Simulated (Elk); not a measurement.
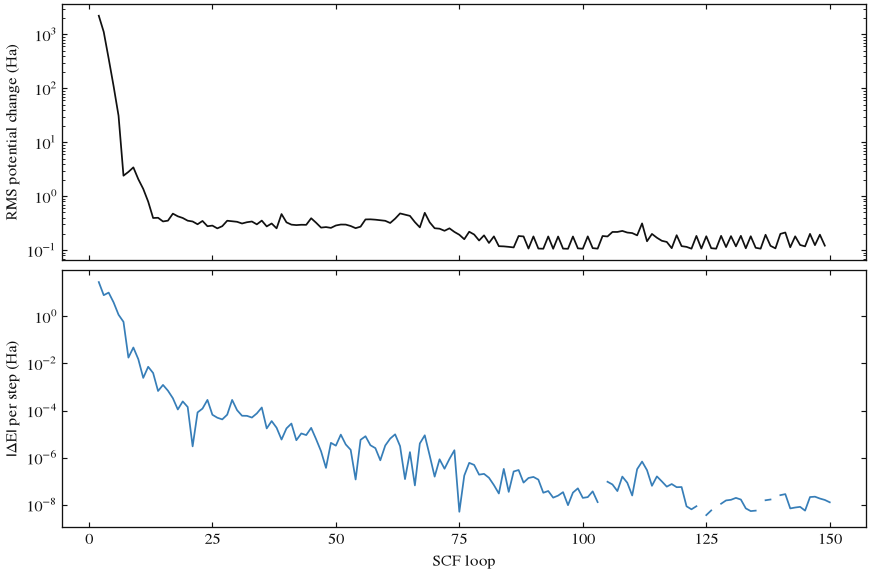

The plot shows the SCF loops of a calculation: RMS potential change, step-to-step change of the total energy. Energy differences below 3 × 10⁻⁹ Ha aren't drawn. The target for the potential change is 10⁻⁶ Ha, and the program also tests an averaged energy change.

KF (Pm-3m, 2 atoms in the cell); Elk 11.2.3, patched build, DFT, TB-mBJ exchange potential with LDA correlation, all-electron APW+lo, Dirac cores, scalar-relativistic bands; R·Gmax 8, smearing of 0.014 eV, 7×7×7 k-mesh.

### Was self-consistency reached?

Not converged after 150 loops. The potential change stalls around 0.2 from about step 13 on.

### Read the potential change at the first and at the last step drawn.

It starts near 2 × 10³ and ends near 0.1 Ha.

Timing: the Elk run behind this (2 atoms in its input) lasted 3.1 min of wall time on one thread (processor not recorded). Command: `OMP_NUM_THREADS=1 elk`.
